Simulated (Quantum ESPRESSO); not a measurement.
# Ba2IrO4: 7 runs along one coordinate

System: Ba2IrO4 (7 atoms in the cell).
Method: Kohn-Sham DFT of a periodic cell, LDA, GBRV 1.5 LDA, no spin polarisation (Quantum ESPRESSO 7.5).

The 7 runs differ only in the geometry, by an even scaling of the cell at fixed fractional positions. The structure derives from a Materials Project entry.

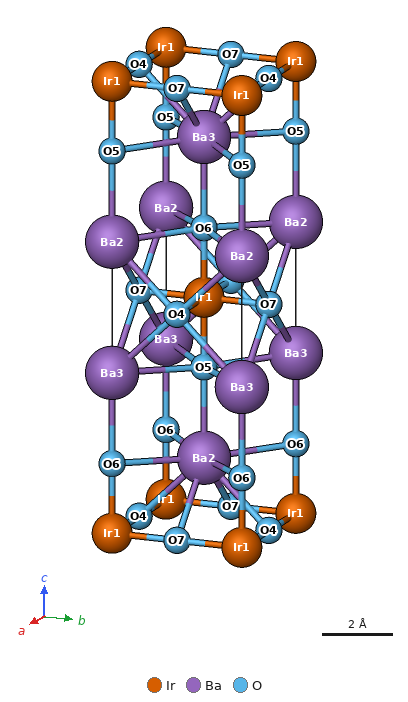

Figure 1. The structure of run 4 (ball-and-stick view of the cell 2 times as large as that of the calculation, set on its symmetry axes, seen slightly off an axis; atoms are numbered from 1 in the order of the input). An atom can appear more than once, as a periodic image.

### Input of run 4
```
&CONTROL
  calculation = 'scf'
  prefix = 'pwscf'
  outdir = './tmp'
  pseudo_dir = './pseudo'
  tstress = .true.
  disk_io = 'nowf'
/
&SYSTEM
  ibrav = 0
  nat = 7
  ntyp = 3
  ecutwfc = 45
  ecutrho = 360
  nbnd = 40
  occupations = 'smearing'
  smearing = 'fd'
  degauss = 0.00367493
/
&ELECTRONS
  conv_thr = 1.4d-09
  electron_maxstep = 120
  mixing_beta = 0.5
/
ATOMIC_SPECIES
Ir   192.2170 ir_lda_v1.2.uspp.F.UPF
Ba   137.3270 ba_lda_v1.uspp.F.UPF
O     15.9990 o_lda_v1.2.uspp.F.UPF
CELL_PARAMETERS angstrom
  -2.0165396500    2.0165396500    6.7183826500
   2.0165396500   -2.0165396500    6.7183826500
   2.0165396500    2.0165396500   -6.7183826500
ATOMIC_POSITIONS crystal
Ir     0.0000000000    0.0000000000    0.0000000000
Ba     0.6450931200    0.6450931200    0.0000000000
Ba     0.3549068800    0.3549068800    0.0000000000
O      0.0000000000    0.5000000000    0.5000000000
O      0.8457941600    0.8457941600    0.0000000000
O      0.1542058400    0.1542058400    0.0000000000
O      0.5000000000    0.0000000000    0.5000000000
K_POINTS automatic
8 8 8 0 0 0
```

Command:
```bash
OMP_NUM_THREADS=1 mpirun -n 2 pw.x -nk 2 -in pw.in > pw.out
```

Run 3 differs from it as follows:
```diff
-  -2.0165396500    2.0165396500    6.7183826500
-   2.0165396500   -2.0165396500    6.7183826500
-   2.0165396500    2.0165396500   -6.7183826500
+  -2.0030054191    2.0030054191    6.6732914749
+   2.0030054191   -2.0030054191    6.6732914749
+   2.0030054191    2.0030054191   -6.6732914749
```

### Results, with one run withheld

```csv
run,volume per atom (Å³),"free energy per atom, from the lowest run given (meV)",pressure (GPa)
1,14.675,0.00,0.65
2,14.987,1.69,−2.63
3,15.299,?,?
4,15.611,22.33,−8.02
5,15.924,39.89,−10.24
6,16.236,61.52,−12.19
7,16.548,86.75,−13.92
```

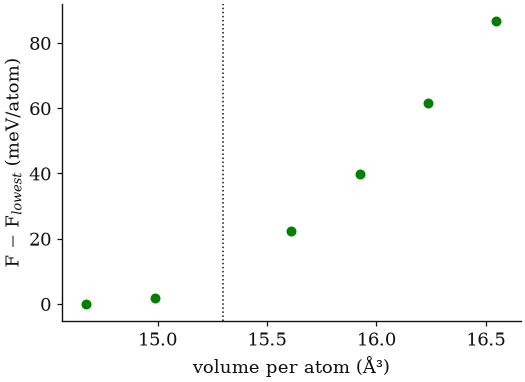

Figure 2. Free energy per atom of the runs given; the dotted line marks run 3.

Fit the runs given and predict run 3.

A cubic polynomial in V^(−2/3) (the Birch–Murnaghan form), fitted to the 6 runs given, misses them by at most 0.03 meV per atom. With x = V^(−2/3) − 0.15990 Å⁻², it reads F = 23.727 − 7406.1 x + 5.6259e+05 x² + 1.7098e+06 x³ (meV per atom). At run 3 it gives 9.38 meV per atom, and the run itself gives 9.38. The slope of the fit gives a pressure −dF/dV of −5.34 GPa there, and the run prints −5.50 GPa. The two needn't agree exactly: the fit is approximate, and the printed stress carries an error of its own. The fit has its minimum at 14.746 Å³ per atom, where V d²F/dV² gives 159 GPa. Cell shape and fractional positions are held, so this is the stiffness under even scaling; the relaxed bulk modulus wasn't computed.

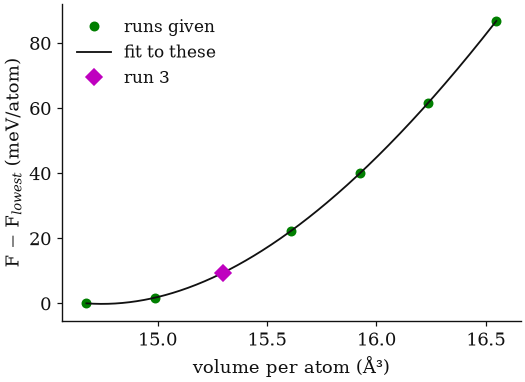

Figure 3. The fit and the withheld run.

### Some lines of the output (run 3)
```
[...]
     total energy              =    -452.11409899 Ry
     total energy              =    -452.15939516 Ry
     total energy              =    -452.17910872 Ry
     total energy              =    -452.17963962 Ry
     total energy              =    -452.17977040 Ry
     total energy              =    -452.17979513 Ry
     total energy              =    -452.17980148 Ry
     total energy              =    -452.17980206 Ry
     total energy              =    -452.17980209 Ry
     the Fermi energy is    11.8459 ev
!    total energy              =    -452.17980209 Ry
     The total energy is F=E-TS. E is the sum of the following terms:
     Computing stress (Cartesian axis) and pressure
          total   stress  (Ry/bohr**3)                   (kbar)     P=      -55.02
```

Notes on the run: negative rho. Spin–orbit coupling is left out, which matters for Ir. The cell holds an odd number of electrons but the run has no spin polarisation.

Cost: 7 timed runs behind this (LDA single point; inputs of 7 atoms) needed 2 to 3.1 min of wall time each (median 2 min), on 2 MPI ranks of Intel Xeon 6975P-C (Granite Rapids). The hosts were shared, so the times are rough.
